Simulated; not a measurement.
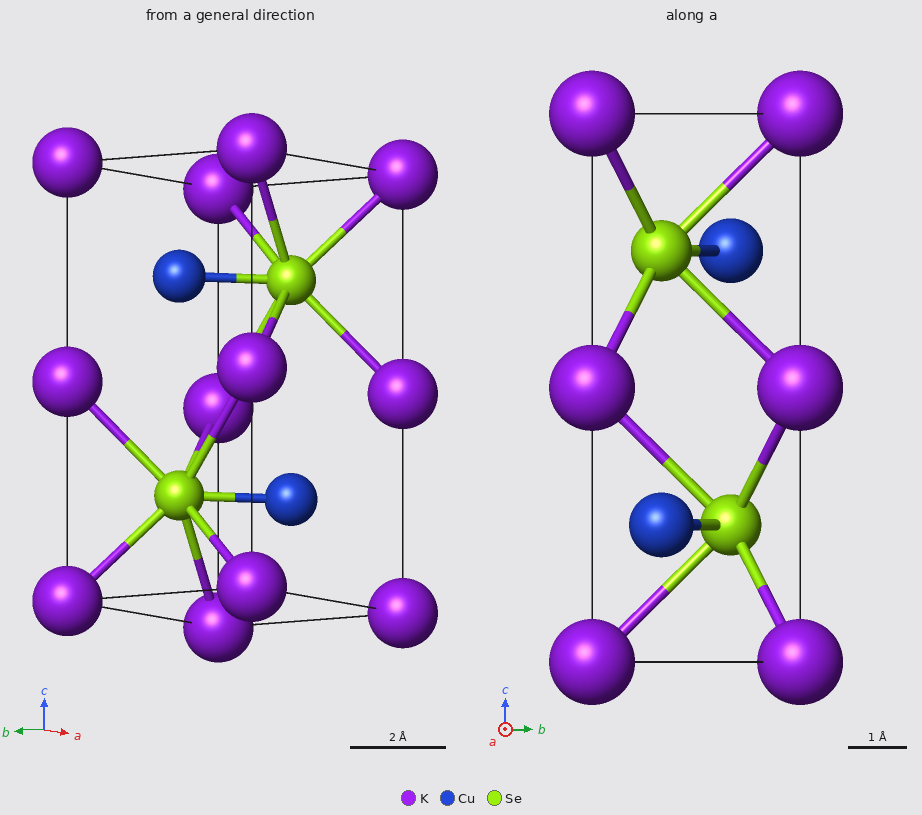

The figure gives a ball-and-stick picture of the atoms, viewed from a general direction and along the a axis. The parallelepiped is the conventional unit cell.

Lattice: a = 4.180 Å, b = 4.180 Å, c = 9.540 Å, α = 90.00°, β = 90.00°, γ = 120.00°.

Question: Determine the stoichiometry.

Answer: KCuSe. The cell holds 2 K, 2 Cu, 2 Se, counting shared atoms by their share.

Question: Name the structure type.

Answer: ZrBeSi type.

Question: Describe the bonded network.

Answer: With all bonds counted the structure is a three-dimensional framework. Leaving out the bonds to K, what remains is CuSe layers parallel to (001).

Origin of the cell: a structure as deposited in the Crystallography Open Database. Earlier steps of the study may have refined or changed the cell and positions. It was run through an electronic-structure code as a DFT input.

The run behind this (6 atoms in its input) took 25 s on 2 threads (processor not recorded). The program was a development build.
